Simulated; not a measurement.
A series of calculations on YSi2Ir2

## 1. Relaxation

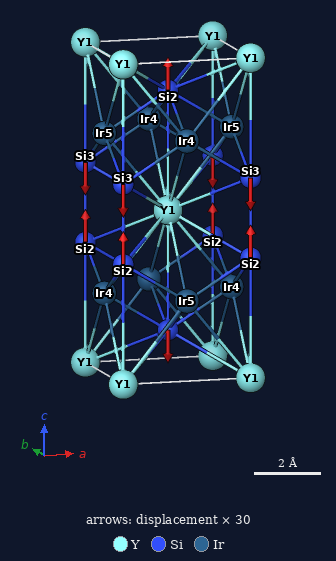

A relaxation of crystalline YSi2Ir2 (set up in I4/mmm). The starting structure is drawn; red arrows show the displacements, 30 times their true length.

A ball-and-stick model of the conventional cell (2 times the calculation's cell), seen slightly off an axis. Lengths and directions refer to the drawn axes.

Case: the database's cell, atoms relaxed.

Theory: DFT PBEsol, scalar-relativistic, plane waves, PAW. Set-up: plane-wave cutoff 420 eV; k-point mesh 12 × 12 × 12; occupations gaussian; smearing width 0.1 eV; no spin polarisation; atoms relaxed in a fixed cell; force threshold 0.01 eV/Å; at most 40 steps.

Q: Describe the change and its energy.

A: The largest moves, 0.035 Å, are those of Si2 and Si3. Si2 goes along +c. Ir and Y stay in place. The cell doesn't change. Among the contacts that change: Si2–Si3 2.476 → 2.407 Å, Y1–Si2 3.714 → 3.749 Å, Si2–Ir4 2.374 → 2.392 Å, Y1–Si2 (another image) 3.120 → 3.106 Å. The space group stays I4/mmm (No. 139). The energy falls by 5.9 meV per atom in 2 accepted moves (3 points after the start). Largest force component: 0.84 eV/Å at the start, 0.00064 eV/Å at the end. 1 step only repeated the SCF at the same geometry. Cost: 90 s on 1 thread of Arm Neoverse V2, on a shared host, peak memory 0.6 GiB.

## 2. Relaxation

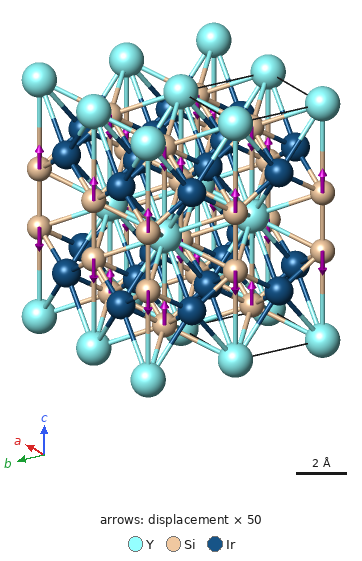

This is a relaxation of crystalline YSi₂Ir₂ (set up in I4/mmm). The starting structure is drawn; purple arrows show the displacements (the part carried along by the change of the cell is left out), magnified 50 times.

Style: ball-and-stick. Shown: the conventional cell (2 times the calculation's cell), repeated 2 × 2 × 1 with one cell outlined, from a free direction. Lengths and directions refer to the drawn axes.

Case: volume × 1.10, shape and atoms relaxed.

These are results of an electronic-structure code, DFT PBEsol, scalar-relativistic, plane waves, PAW, not measurements.

Input file:
```yaml
crystal:
  lattice:
    - [-2.0796128414, 2.0796128414, 5.1351561967]
    - [2.0796128414, -2.0796128414, 5.1351561967]
    - [2.0796128414, 2.0796128414, -5.1351561967]
  atoms:
    - { symbol: "Y", position: [0.0, 0.0, 0.0] }
    - { symbol: Si, position: [0.3762208762, 0.3762208762, 0.0] }
    - { symbol: Si, position: [0.6237791238, 0.6237791238, 0.0] }
    - { symbol: Ir, position: [0.75, 0.25, 0.5] }
    - { symbol: Ir, position: [0.25, 0.75, 0.5] }
basis:
  ecutwfc: 420
kpoints:
  mp_grid: { grid: [12, 12, 12] }
hamiltonian:
  xc: pbesol
scf:
  occupations: { method: gaussian, width: 0.1 }
output:
  forces: true
  stress: true
  eigenvalues: true
relax:
  adjacent_minimum: "off"
  f_tol: 0.01
  max_steps: 30
  cell: { stress_tol: 0.1, fix: [volume] }
```

Launched with:
```bash
dft run input.yaml --threads 1 --pin off --max-ram 2560MiB --backend cpu --events-out ev --progress --plain --runs-dir out
```

Q: What happened in the run?

A: Over 3 accepted moves (4 points after the start) the energy falls by 1.6 meV per atom. Largest force component: 0.34 eV/Å at the start, 0.00066 eV/Å at the end. The pressure goes from −14.92 to −14.13 GPa. The SCF was repeated once at an unchanged geometry on a basis and grid sized afresh for the cell, which shifted the energy by less than 0.05 meV per atom at most. The largest moves relative to the cell, 0.021 Å, are those of Si2 and Si3. Si2 goes along −c. Ir and Y stay in place. The drawn cell changes at constant volume: a = b 4.159 → 4.150 Å (−0.2 %), c 10.270 → 10.315 Å (+0.4 %). Near-neighbour distances that change, for instance: Si2–Si3 2.542 → 2.596 Å, Si2–Ir4 2.451 → 2.438 Å, Y1–Ir4 3.304 → 3.310 Å, Y1–Si2 3.204 → 3.209 Å. The space group stays I4/mmm (No. 139). Cost: 2.3 min on 1 thread of Arm Neoverse V2 (shared host), peak memory 0.58 GiB.

## 3. A change

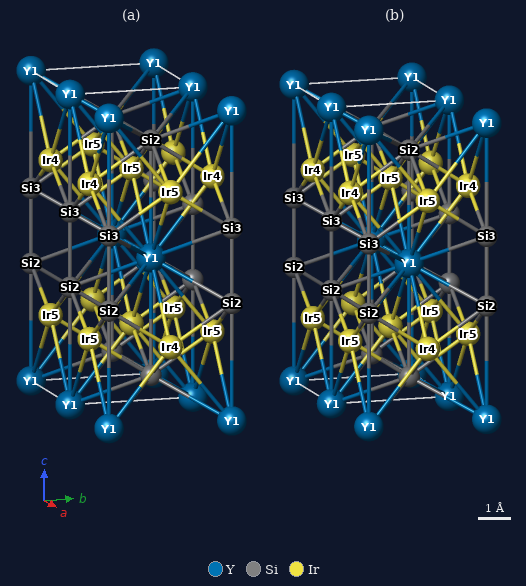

Left: a crystal of YSi$_{2}$Ir$_{2}$ (set up in I4/mmm). Right: the same structure after one change, at the same scale. A ball-and-stick model of the conventional cell (2 times the calculation's cell), repeated 2 × 1 × 1 with one cell outlined, seen slightly off an axis. Lengths and directions refer to the drawn axes.

Method: DFT PBEsol, scalar-relativistic, plane waves, PAW. Set-up: plane-wave cutoff 420 eV; k-point mesh 12 × 12 × 12; occupations gaussian; smearing width 0.1 eV; no spin polarisation.

**Which change leads from the left to the right?**

The volume is changed by −12.0 %. The cell's shape and the atoms are relaxed at that volume.

**And its effect?**

Energy change: +176 meV per atom. Pressure: 0.0 GPa before, 32.8 GPa after. The drawn cell changes as follows: a = b 4.037 → 3.875 Å (−4.0 %), c 9.909 → 9.465 Å (−4.5 %); the volume changes by −12.0 %. The largest moves relative to the cell, 0.037 Å, are those of Si2 and Si3. Si3 goes along −c. Y and Ir stay in place. Some distances before and after: Si–Si 2.403 → 2.221 Å, Si–Y 3.097 → 2.957 Å, Ir–Y 3.196 → 3.058 Å, Si–Y 3.753 → 3.622 Å. The space group stays I4/mmm (No. 139).
